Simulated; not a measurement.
Si₁₆NO₃₁: single-point calculation (part 1 of 3)

The run: single-point calculation of Si₁₆NO₃₁ (defect cell, 48 atoms in the cell). Method and program: DFT PBE, scalar-relativistic, plane waves, PAW, spin-polarised.

The structure derives from an entry of the Crystallography Open Database.

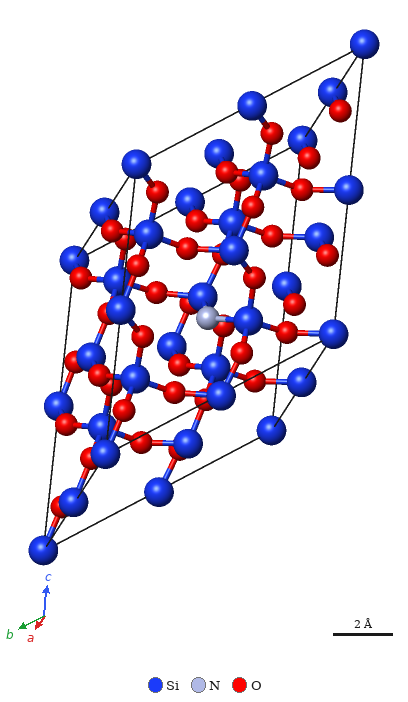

The structure as given in the input (ball-and-stick view of the cell of the calculation, seen at an oblique angle). An atom can appear more than once, as a periodic image. Near neighbours in the periodic cell (some may lie outside the picture): Si has 4 O at 1.62 to 1.63 Å; Si has 1 N at 1.71 Å and 3 O at 1.63 Å; N has 2 Si at 1.71 Å; O has 2 Si at 1.62 to 1.63 Å.

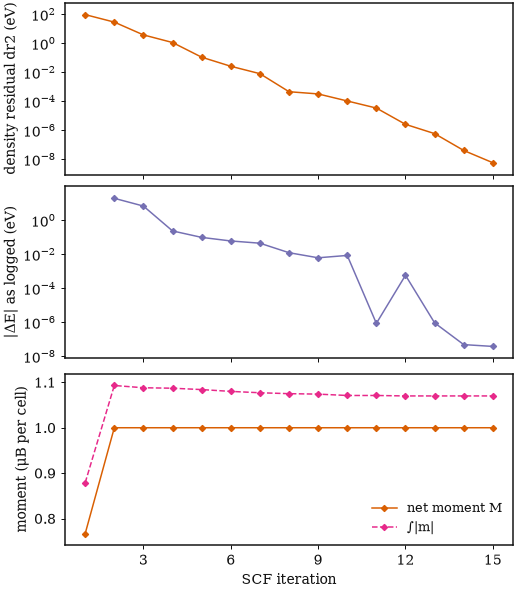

Convergence of the self-consistent field: density residual dr2, size of the energy change and magnetic moment against the SCF iteration. The residual falls at every step. The net moment goes from 0.8 to 1.0 μB per cell.

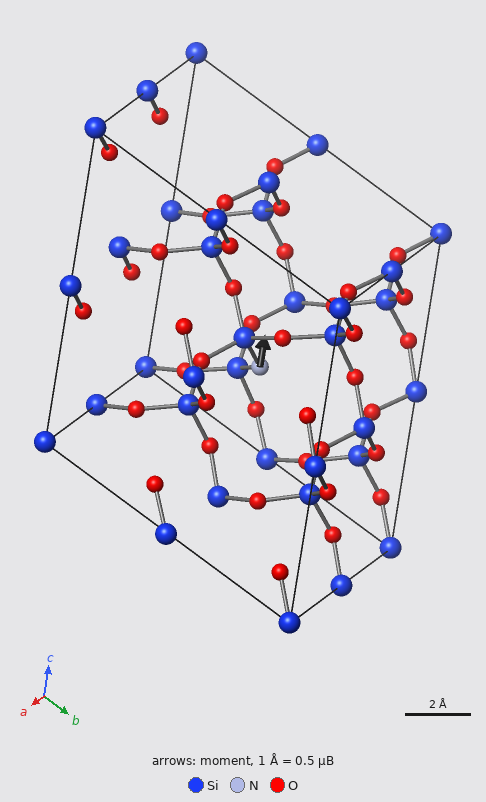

Magnetic moments of the sites as black arrows (ball-and-stick view of the cell of the calculation, seen slightly off an axis); small moments hardly show. The run is collinear, so the axis drawn is arbitrary. Site moments: N17 (0.52 μB). They are counted near the atoms and needn't add up to the moment of the cell. Atoms are counted from 1 in the order of the input.

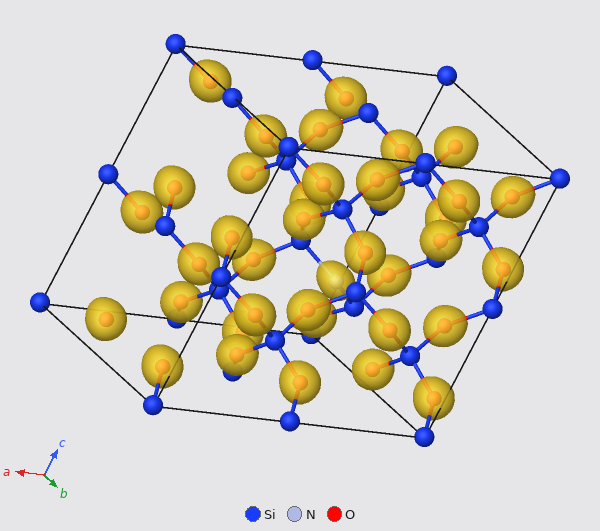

Isosurface of the valence charge density (pseudo) at 1.5 e/Å³ (yellow), seen at an oblique angle. Sticks mark near contacts. The outline is the calculation cell. At this value the density breaks into separate islands; it holds about 50 % of the electrons treated as valence. It is pinched off along the Si–O (1.62 Å) and Si–N (1.71 Å) contacts. On the grid the lowest density along these lines, outside the cores, is 1 e/Å³ (Si–O, 1.62 Å) and 0.94 e/Å³ (Si–N, 1.71 Å). The plotted fields are those of the smooth pseudo-waves, so they aren't physical inside the PAW spheres.

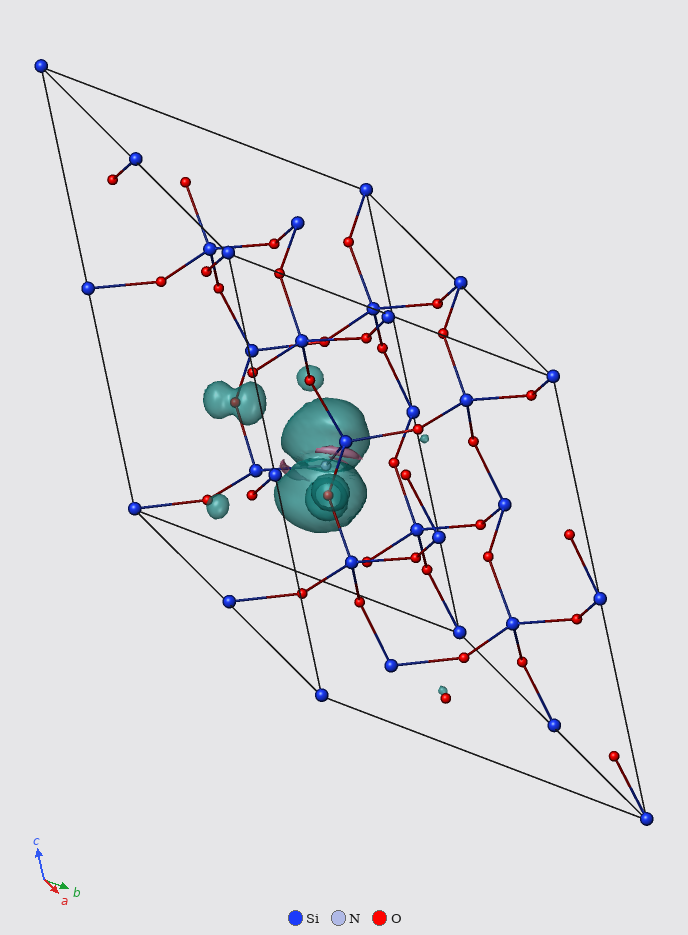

Isosurfaces of the spin density at +0.02 (teal) and −0.02 e/Å³ (pink), seen at an oblique angle. Sticks mark near contacts. The outline is the calculation cell. The largest spin moments sit on N: +0.5 μB in one cell of 48 atoms: a single local moment. The cell of the calculation (48 atoms) carries 1.0 μB net.

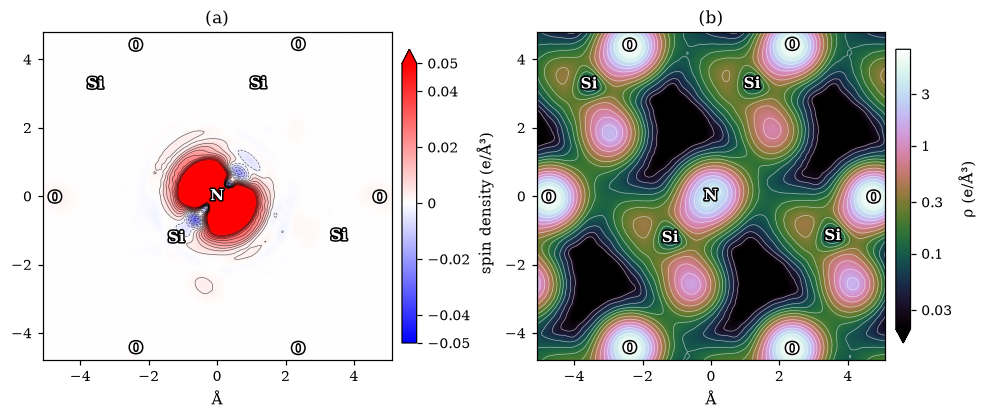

(a) spin density; (b) valence pseudo-density on the (011̄) plane of the calculation cell. Atoms in the plane: Si, N and O. Si–O (1.63 Å): the density is about 1.2 e/Å³ at the midpoint. Si–N (1.71 Å): ρ at the midpoint is about 1.2 e/Å³. Away from the nuclei the density in this plane falls to 0.002 e/Å³ at its lowest. The largest spin moments sit on N: +0.5 μB in one cell of 48 atoms: a single local moment. The cell of the calculation (48 atoms) carries 1.0 μB net.

The input that produced these results follows, with the program's output.

The input:
```yaml
crystal:
  lattice:
    - [9.4962, 0.0, 0.0]
    - [0.0, 9.4962, 0.0]
    - [-4.7481, -4.7481, 7.488]
  atoms:
    - { symbol: Si, position: [0.0032685161, -0.0006702721, 0.0035373417] }
    - { symbol: Si, position: [0.0004790208, 0.0005261486, 0.5002362446] }
    - { symbol: Si, position: [0.5012852257, -0.0055175547, 0.5006670033] }
    - { symbol: Si, position: [0.5012095096, 0.0040134685, 0.004630526] }
    - { symbol: Si, position: [0.000438431, 0.5043632793, 0.5001654194] }
    - { symbol: Si, position: [-0.0051600387, 0.493299211, -0.007399686] }
    - { symbol: Si, position: [0.4993098933, 0.5013698768, -0.0018050192] }
    - { symbol: Si, position: [0.5042025765, 0.504907418, 0.5069057621], spin: 0.2 }
    - { symbol: Si, position: [0.1216142503, 0.3733064387, 0.2438927952], spin: 0.2 }
    - { symbol: Si, position: [0.1244367254, 0.3746975256, 0.7460853472] }
    - { symbol: Si, position: [0.6223899578, 0.3712395862, 0.7472256617] }
    - { symbol: Si, position: [0.6253387718, 0.3796277572, 0.2505377031] }
    - { symbol: Si, position: [0.1263139598, 0.8784295402, 0.752545979] }
    - { symbol: Si, position: [0.1244982385, 0.869146037, 0.2501040766] }
    - { symbol: Si, position: [0.6253256561, 0.875765752, 0.2505581532] }
    - { symbol: Si, position: [0.6308539565, 0.8761454038, 0.758199618] }
    - { symbol: "N", position: [0.3128675543, 0.5165138257, 0.3755063399], spin: 0.52 }
    - { symbol: O, position: [0.3117330746, 0.5010236858, 0.8721539862] }
    - { symbol: O, position: [0.8090691367, 0.4970164525, 0.8675605248] }
    - { symbol: O, position: [0.8129236119, 0.5052133266, 0.3752607806] }
    - { symbol: O, position: [0.3138493497, 1.0042063051, 0.878636446] }
    - { symbol: O, position: [0.312882955, 0.9923542778, 0.375335545] }
    - { symbol: O, position: [0.8129222213, 1.0010309804, 0.3753773817] }
    - { symbol: O, position: [0.8166229397, 1.0049336496, 0.8833994967] }
    - { symbol: O, position: [0.1302419174, 0.1862407829, 0.1287636718], spin: 0.2 }
    - { symbol: O, position: [0.1259216853, 0.1876251944, 0.6206210364] }
    - { symbol: O, position: [0.6234527384, 0.1835285331, 0.6238861935] }
    - { symbol: O, position: [0.6265207051, 0.1916058038, 0.1281897435] }
    - { symbol: O, position: [0.1268224648, 0.691365238, 0.6260131539] }
    - { symbol: O, position: [0.1214859412, 0.68074315, 0.1234652129] }
    - { symbol: O, position: [0.6243015886, 0.6889323962, 0.1212936759] }
    - { symbol: O, position: [0.6396550738, 0.6891593928, 0.6438736856], spin: 0.2 }
    - { symbol: O, position: [0.0643479529, 0.3803285739, 0.3756321517], spin: 0.2 }
    - { symbol: O, position: [0.0606672436, 0.3716203744, 0.8690809698] }
    - { symbol: O, position: [0.5624025383, 0.3737527476, 0.875146133] }
    - { symbol: O, position: [0.5615787893, 0.3802984596, 0.3752207856], spin: 0.2 }
    - { symbol: O, position: [0.0630957689, 0.8738193521, 0.8754836903] }
    - { symbol: O, position: [0.0609063259, 0.8709246438, 0.3752692471] }
    - { symbol: O, position: [0.5649425982, 0.8711304581, 0.3755546938] }
    - { symbol: O, position: [0.5648798099, 0.877866723, 0.8815659877] }
    - { symbol: O, position: [-0.0138380085, 0.4206195132, 0.1069558152], spin: 0.2 }
    - { symbol: O, position: [-0.0009369947, 0.4385302879, 0.6223255035] }
    - { symbol: O, position: [0.4954849726, 0.4329514006, 0.6219719202], spin: 0.2 }
    - { symbol: O, position: [0.4989434402, 0.4409252629, 0.1248346196] }
    - { symbol: O, position: [0.001342714, 0.9428208729, 0.6293442106] }
    - { symbol: O, position: [0.0022648951, 0.9349476475, 0.1269009933] }
    - { symbol: O, position: [0.4998936832, 0.9425489946, 0.1302617263] }
    - { symbol: O, position: [0.504332727, 0.9327749445, 0.6273402461] }
magnetization:
  spin_polarized: true
basis:
  ecutwfc: 420
  fft_grid_basis: typed
kpoints:
  mp_grid: { grid: [2, 2, 2] }
hamiltonian:
  xc: pbe
  pseudopotentials: { kind: paw }
scf:
  occupations: { method: gaussian, width: 0.05 }
output:
  forces: true
  stress: false
  eigenvalues: true
  bader: true
  write_density: true
  volumetric_format: npy
  populations: true
```

Run as:
```bash
dft run input.yaml --threads 4 --pin off --max-ram 10240MiB --backend cpu --events-out ev --progress --plain --runs-dir out
```

Log:
```
Engine: dft, aarch64-unknown-linux-gnu
Pseudopotentials: kind: paw
Pseudopotential: Si, paw, valence charge 4, recommended cutoff 420 eV (normal), Si.paw
Pseudopotential: N, paw, valence charge 5, recommended cutoff 420 eV (normal), N.paw
Pseudopotential: O, paw, valence charge 6, recommended cutoff 420 eV (normal), O.paw
Functional definition: PBE
  parameter kappa = 0.804
  parameter beta = 0.06672455060314922
  exchange = pbe_x(kappa = kappa, mu = beta*pi^2/3)
  correlation = pbe_c(beta = beta)
Crystal: 48 atoms, lattice volume = 675.251 Å³
Basis set: ecut = 420 eV, 13185 PW (Γ), exchange–correlation on 128×128×144 points (8 copies of the dense FFT grid, shifted against one another)
Bands: 177, of which v1, the nominal top of the filled ones, is band 128 counted from 1 (127 counted from 0)
Symmetry: 1 space group operations
Space group: P1 (ITA 1), of the structure as read, at distance tolerance 8.8e-5 Å
Magnetic group: BNS 1.1 (UNI 1), of the structure as read, at distance tolerance 8.8e-5 Å
k-points: 8
Non-local potential: Si, projectors of the file, l = 0: 2, l = 1: 2, l = 2: 2
Non-local potential: N, projectors of the file, l = 0: 2, l = 1: 2, l = 2: 1
Non-local potential: O, projectors of the file, l = 0: 2, l = 1: 2, l = 2: 1
PAW form: soft (Blöchl's): semilocal exchange-correlation on the pseudo side does not see the compensation charge
PAW one-centre angular grid: Si, 110 points (default); XC on 64 Gauss nodes
PAW one-centre angular grid: N, 110 points (default); XC on 64 Gauss nodes
PAW one-centre angular grid: O, 110 points (default); XC on 64 Gauss nodes
Initial density: superposition of atomic densities (chi_scale 0.1, normalization cell, long waves kept (reshape's long-wave potential 0.21 eV rms))
Starting moments: Σ|m| = 2.12 μB on 9 of 48 sites
Initial wavefunctions: pseudopotential atomic-orbital guess
Functional: x = pbe(κ = 0.804, μ = 0.2195149727645171), c = pbe(β = 0.06672455060314922)
```

Time and hardware: the run behind this (48 atoms in its input) took 3.5 min of wall time on 4 threads of Arm Neoverse V1, with a peak memory of 3.4 GiB. The host was shared with other jobs. The program was a development build.
